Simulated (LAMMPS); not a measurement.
**Geometry relaxation of CsI**

System: CsI (2 atoms in the cell).
Method: classical potential ffield.eim (style eim) (LAMMPS 22 Jul 2025 update 4).

The structure derives from a Materials Project entry. The geometry comes from this level: r2SCAN.

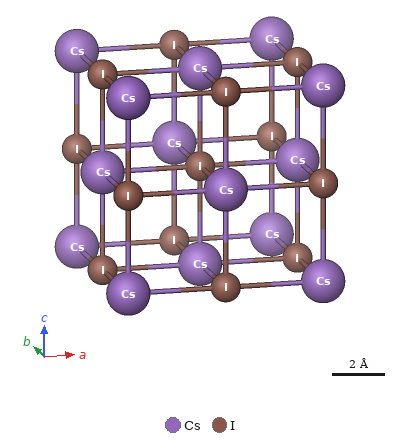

**Figure 1.** The input geometry (ball-and-stick view of the cell 4 times as large as that of the calculation, set on its symmetry axes, seen slightly off an axis). Near neighbours in the crystal (not all of them lie inside the picture): Cs has 6 I at 3.89 Å; I has 6 Cs at 3.89 Å.

## The input
```
units metal
boundary p p p
atom_style charge
read_data data.lmp
pair_style eim
pair_coeff * * Cs Id ffield.eim Cs Id
thermo_style custom step pe press pxx pyy pzz pyz pxz pxy vol fmax
thermo_modify format float %.8f
dump 1 all custom 10 dump.lmp id type x y z fx fy fz
dump_modify 1 sort id format float %.8f
thermo 10
fix 1 all box/relax tri 0.0 vmax 0.001
min_style cg
minimize 0.0 1.0e-6 400 4000
minimize 0.0 1.0e-6 400 4000
unfix 1
undump 1
write_dump all custom end.lmp id type x y z modify sort id format float %.8f
run 0
```

## File data.lmp
```
crystal

2 atoms
2 atom types

0.0 5.50520420 xlo xhi
0.0 4.76764669 ylo yhi
0.0 4.49498041 zlo zhi
2.75260210 2.75260210 1.58921556 xy xz yz

Masses

1 132.9055
2 126.9045

Atoms

1 1 0.0 5.50520420 6.35686225 4.49498041
2 2 0.0 5.50520420 3.17843113 2.24749020
```

Launched with:
```bash
lmp -in in.lmp -log none -nocite
```

## Log
```
using 1 OpenMP thread(s) per MPI task
Reading data file ...
  triclinic box = (0 0 0) to (5.5052042 4.7676467 4.4949804) with tilt (2.7526021 2.7526021 1.5892156)
WARNING: Triclinic box skew is large. LAMMPS will run inefficiently. (src/src/domain.cpp:221)
  1 by 1 by 1 MPI processor grid
  reading atoms ...
  2 atoms
  read_data CPU = 0.000 seconds
Neighbor list info ...
  max neighbors/atom: 2000, page size: 100000
  master list distance cutoff = 12.334
  ghost atom cutoff = 12.334
  binsize = 6.167, bins = 2 2 1
  1 neighbor lists, perpetual/occasional/extra = 1 0 0
  (1) pair eim, perpetual
      attributes: half, newton on
      pair build: half/bin/atomonly/newton/tri
      stencil: half/bin/3d/tri
      bin: standard
Setting up cg style minimization ...
  Unit style    : metal
  Current step  : 0
WARNING: Energy due to 6 extra global DOFs will be included in minimizer energies
 (src/src/min.cpp:222)
Per MPI rank memory allocation (min/avg/max) = 4.486 | 4.486 | 4.486 Mbytes
   Step         PotEng         Press           Pxx            Pyy            Pzz            Pyz            Pxz            Pxy           Volume          Fmax
         0  -4.44027559 -53403.29847099 -53403.29862244 -53403.29825569 -53403.29853485 0.00030098 -0.00000000 0.00000000 117.97916010 0.00000003
        10  -4.54485501 -42757.12272106 -41765.09182486 -43753.73277121 -42752.54356710 -1593.55513708 -223.75413288 -307.26494851 114.50608991 0.00000003
        20  -4.61877789 -29145.36376566 -26938.81757271 -31342.62001068 -29154.65371358 -3335.11751623 -320.70381959 -410.71486440 111.21275263 0.00000004
        30  -4.65825760 -12649.27060317 -9812.89454059 -15474.92829360 -12659.98897531 -4202.29551456 -327.17814527 -369.99381780 108.21853622 0.00000004
        40  -4.66674064 -427.26933450 -747.36937316 -114.55209638 -419.88653396 184.22749863 -185.19960952 -209.16263372 106.39992611 0.00000001
        50  -4.66689853 -145.68391314 -255.31432593 -34.22411188 -147.51330160 64.42861707 -39.46990932 -174.36544275 106.37525741 0.00000000
        60  -4.66695667 24.90927274 21.00503223 30.98671304 22.73607294 -4.01521150 -47.28074901 -55.85432112 106.35750617 0.00000000
        70  -4.66696941 -12.76242188 3.56725475 -29.46431098 -12.39020940 -18.72829344 -4.72650064 0.77635063 106.36382507 0.00000000
        80  -4.66696946 0.59687979 0.42749768 0.63789168 0.72525002 1.00430473 -0.03445853 -0.42233362 106.36201973 0.00000029
        90  -4.66696947 0.13385013 0.11865983 0.15191840 0.13097216 0.00155157 -0.05102224 0.04592909 106.36208247 0.00000173
       100  -4.66696947 -0.01081640 -0.01428455 -0.00860453 -0.00956011 0.01197708 0.00665715 -0.00859636 106.36210204 0.00000024
       105  -4.66696947 0.00052023 -0.00144890 0.00233206 0.00067753 0.00423217 -0.00371182 0.00178388 106.36210051 0.00000004
Loop time of 0.0030518 on 1 procs for 105 steps with 2 atoms

99.1% CPU use with 1 MPI tasks x 1 OpenMP threads

Minimization stats:
  Stopping criterion = force tolerance
  Energy initial, next-to-last, final =
     -4.44027559240775  -4.66696946595989   -4.6669694659599
  Force two-norm initial, final = 6.8112003 5.0670057e-07
  Force max component initial, final = 3.9324483 3.1240284e-07
  Final line search alpha, max atom move = 1 3.1240284e-07
  Iterations, force evaluations = 105 164

MPI task timing breakdown:
Section |  min time  |  avg time  |  max time  |%varavg| %total
---------------------------------------------------------------
Pair    | 0.0012567  | 0.0012567  | 0.0012567  |   0.0 | 41.18
Neigh   | 0          | 0          | 0          |   0.0 |  0.00
Comm    | 0.00032367 | 0.00032367 | 0.00032367 |   0.0 | 10.61
Output  | 0.00026292 | 0.00026292 | 0.00026292 |   0.0 |  8.62
Modify  | 0          | 0          | 0          |   0.0 |  0.00
Other   |            | 0.001209   |            |       | 39.60

Nlocal:              2 ave           2 max           2 min
Histogram: 1 0 0 0 0 0 0 0 0 0
Nghost:            557 ave         557 max         557 min
Histogram: 1 0 0 0 0 0 0 0 0 0
Neighs:            110 ave         110 max         110 min
Histogram: 1 0 0 0 0 0 0 0 0 0

Total # of neighbors = 110
Ave neighs/atom = 55
Neighbor list builds = 0
Dangerous builds = 0
Setting up cg style minimization ...
  Unit style    : metal
  Current step  : 105
WARNING: Energy due to 6 extra global DOFs will be included in minimizer energies
 (src/src/min.cpp:222)
Per MPI rank memory allocation (min/avg/max) = 5.738 | 5.738 | 5.738 Mbytes
   Step         PotEng         Press           Pxx            Pyy            Pzz            Pyz            Pxz            Pxy           Volume          Fmax
       105  -4.66696947 0.00052023 -0.00144890 0.00233206 0.00067753 0.00423217 -0.00371182 0.00178388 106.36210051 0.00000004
       106  -4.66696947 -0.00023273 0.00010297 -0.00072304 -0.00007812 0.00098659 0.00026911 -0.00102338 106.36210061 0.00000003
Loop time of 9.1466e-05 on 1 procs for 1 steps with 2 atoms

41.5% CPU use with 1 MPI tasks x 1 OpenMP threads

Minimization stats:
  Stopping criterion = force tolerance
  Energy initial, next-to-last, final =
      -4.6669694659599   -4.6669694659599  -4.66696946595991
  Force two-norm initial, final = 4.8991368e-07 1.334028e-07
  Force max component initial, final = 3.0179278e-07 7.8448479e-08
  Final line search alpha, max atom move = 1 7.8448479e-08
  Iterations, force evaluations = 1 2

MPI task timing breakdown:
Section |  min time  |  avg time  |  max time  |%varavg| %total
---------------------------------------------------------------
Pair    | 2.5485e-05 | 2.5485e-05 | 2.5485e-05 |   0.0 | 27.86
Neigh   | 0          | 0          | 0          |   0.0 |  0.00
Comm    | 6.806e-06  | 6.806e-06  | 6.806e-06  |   0.0 |  7.44
Output  | 0          | 0          | 0          |   0.0 |  0.00
Modify  | 0          | 0          | 0          |   0.0 |  0.00
Other   |            | 5.917e-05  |            |       | 64.70

Nlocal:              2 ave           2 max           2 min
Histogram: 1 0 0 0 0 0 0 0 0 0
Nghost:            557 ave         557 max         557 min
Histogram: 1 0 0 0 0 0 0 0 0 0
Neighs:            110 ave         110 max         110 min
Histogram: 1 0 0 0 0 0 0 0 0 0

Total # of neighbors = 110
Ave neighs/atom = 55
Neighbor list builds = 0
Dangerous builds = 0
WARNING: No fixes with time integration, atoms won't move
Setting up Verlet run ...
  Unit style    : metal
  Current step  : 106
  Time step     : 0.001
Per MPI rank memory allocation (min/avg/max) = 3.363 | 3.363 | 3.363 Mbytes
   Step         PotEng         Press           Pxx            Pyy            Pzz            Pyz            Pxz            Pxy           Volume          Fmax
       106  -4.66696947 -0.00023273 0.00010297 -0.00072304 -0.00007812 0.00098659 0.00026911 -0.00102338 106.36210061 0.00000003
Loop time of 1.375e-06 on 1 procs for 0 steps with 2 atoms

72.7% CPU use with 1 MPI tasks x 1 OpenMP threads

MPI task timing breakdown:
Section |  min time  |  avg time  |  max time  |%varavg| %total
---------------------------------------------------------------
Pair    | 0          | 0          | 0          |   0.0 |  0.00
Neigh   | 0          | 0          | 0          |   0.0 |  0.00
Comm    | 0          | 0          | 0          |   0.0 |  0.00
Output  | 0          | 0          | 0          |   0.0 |  0.00
Modify  | 0          | 0          | 0          |   0.0 |  0.00
Other   |            | 1.375e-06  |            |       |100.00

Nlocal:              2 ave           2 max           2 min
Histogram: 1 0 0 0 0 0 0 0 0 0
Nghost:            557 ave         557 max         557 min
Histogram: 1 0 0 0 0 0 0 0 0 0
Neighs:            110 ave         110 max         110 min
Histogram: 1 0 0 0 0 0 0 0 0 0

Total # of neighbors = 110
Ave neighs/atom = 55
Neighbor list builds = 0
Dangerous builds = 0
```

## Trajectory as extended XYZ (Å, eV, eV/Å), 13 frames, from step=0 to step=106
```
2
Lattice="5.5052 0.0000 0.0000 2.7526 4.7676 0.0000 2.7526 1.5892 4.4950" Properties=species:S:1:pos:R:3:forces:R:3 step=0 energy=-4.44028 pressure_GPa=-5.34
Cs    0.0000    0.0000    0.0000    0.0000   0.0000   0.0000
I     5.5052    3.1784    2.2475    0.0000   0.0000   0.0000
2
Lattice="5.4511 0.0000 0.0000 2.7524 4.7200 0.0000 2.7525 1.5885 4.4504" Properties=species:S:1:pos:R:3:forces:R:3 step=10 energy=-4.54486 pressure_GPa=-4.28
Cs    0.0270    0.0238    0.0223    0.0000   0.0000   0.0000
I     5.5050    3.1781    2.2475    0.0000   0.0000   0.0000
2
Lattice="5.4006 0.0000 0.0000 2.7518 4.6723 0.0000 2.7520 1.5852 4.4074" Properties=species:S:1:pos:R:3:forces:R:3 step=20 energy=-4.61878 pressure_GPa=-2.91
Cs    0.0523    0.0477    0.0438    0.0000   0.0000   0.0000
I     5.5045    3.1764    2.2475    0.0000   0.0000   0.0000
2
Lattice="5.3579 0.0000 0.0000 2.7507 4.6246 0.0000 2.7510 1.5768 4.3675" Properties=species:S:1:pos:R:3:forces:R:3 step=30 energy=-4.65826 pressure_GPa=-1.26
Cs    0.0736    0.0715    0.0638    0.0000   0.0000   0.0000
I     5.5034    3.1722    2.2475    0.0000   0.0000   0.0000
2
Lattice="5.3406 0.0000 0.0000 2.7416 4.5871 0.0000 2.7418 1.5519 4.3432" Properties=species:S:1:pos:R:3:forces:R:3 step=40 energy=-4.66674 pressure_GPa=-0.04
Cs    0.0823    0.0903    0.0759    0.0000   0.0000   0.0000
I     5.4943    3.1598    2.2475    0.0000   0.0000   0.0000
2
Lattice="5.3257 0.0000 0.0000 2.7069 4.5988 0.0000 2.7066 1.5410 4.3434" Properties=species:S:1:pos:R:3:forces:R:3 step=50 energy=-4.66690 pressure_GPa=-0.01
Cs    0.0898    0.0844    0.0758    0.0000   0.0000   0.0000
I     5.4594    3.1543    2.2475    0.0000   0.0000   0.0000
2
Lattice="5.3187 0.0000 0.0000 2.6791 4.6047 0.0000 2.6791 1.5358 4.3427" Properties=species:S:1:pos:R:3:forces:R:3 step=60 energy=-4.66696 pressure_GPa=0.00
Cs    0.0932    0.0815    0.0761    0.0000   0.0000   0.0000
I     5.4317    3.1517    2.2475    0.0000   0.0000   0.0000
2
Lattice="5.3178 0.0000 0.0000 2.6595 4.6062 0.0000 2.6595 1.5350 4.3423" Properties=species:S:1:pos:R:3:forces:R:3 step=70 energy=-4.66697 pressure_GPa=-0.00
Cs    0.0937    0.0807    0.0763    0.0000   0.0000   0.0000
I     5.4121    3.1513    2.2475    0.0000   0.0000   0.0000
2
Lattice="5.3182 0.0000 0.0000 2.6592 4.6058 0.0000 2.6592 1.5352 4.3423" Properties=species:S:1:pos:R:3:forces:R:3 step=80 energy=-4.66697 pressure_GPa=0.00
Cs    0.0935    0.0809    0.0763    0.0000   0.0000   0.0000
I     5.4118    3.1514    2.2475    0.0000   0.0000   0.0000
2
Lattice="5.3182 0.0000 0.0000 2.6591 4.6057 0.0000 2.6591 1.5352 4.3423" Properties=species:S:1:pos:R:3:forces:R:3 step=90 energy=-4.66697 pressure_GPa=0.00
Cs    0.0935    0.0810    0.0763    0.0000   0.0000   0.0000
I     5.4117    3.1514    2.2475    0.0000   0.0000   0.0000
2
Lattice="5.3182 0.0000 0.0000 2.6591 4.6057 0.0000 2.6591 1.5352 4.3423" Properties=species:S:1:pos:R:3:forces:R:3 step=100 energy=-4.66697 pressure_GPa=-0.00
Cs    0.0935    0.0810    0.0763    0.0000   0.0000   0.0000
I     5.4117    3.1514    2.2475    0.0000   0.0000   0.0000
2
Lattice="5.3182 0.0000 0.0000 2.6591 4.6057 0.0000 2.6591 1.5352 4.3423" Properties=species:S:1:pos:R:3:forces:R:3 step=105 energy=-4.66697 pressure_GPa=0.00
Cs    0.0935    0.0810    0.0763    0.0000   0.0000   0.0000
I     5.4117    3.1514    2.2475    0.0000   0.0000   0.0000
2
Lattice="5.3182 0.0000 0.0000 2.6591 4.6057 0.0000 2.6591 1.5352 4.3423" Properties=species:S:1:pos:R:3:forces:R:3 step=106 energy=-4.66697 pressure_GPa=-0.00
Cs    8.0708    1.6162    4.4186    0.0000   0.0000   0.0000
I     5.4117    3.1514    2.2475    0.0000   0.0000   0.0000
```

## Results in brief

```csv
quantity,value
outcome,converged
space group (tolerance 0.01 Å),Fm-3m (225)
potential energy,−4.6670 eV
pressure,0.00 GPa
final volume,106.36 Å³
final cell,"a = 5.318 Å, b = 5.318 Å, c = 5.318 Å, α = 60.00°, β = 60.00°, γ = 60.00°"
hardware,"1 thread of Arm Neoverse V1, 24 GiB of memory available, shared host"
peak memory,0.036 GiB
```

Run time: the LAMMPS run behind this (2 atoms in its input) took 0.13 s of wall time on one thread of Arm Neoverse V1. The machine was shared, so the time is rough.
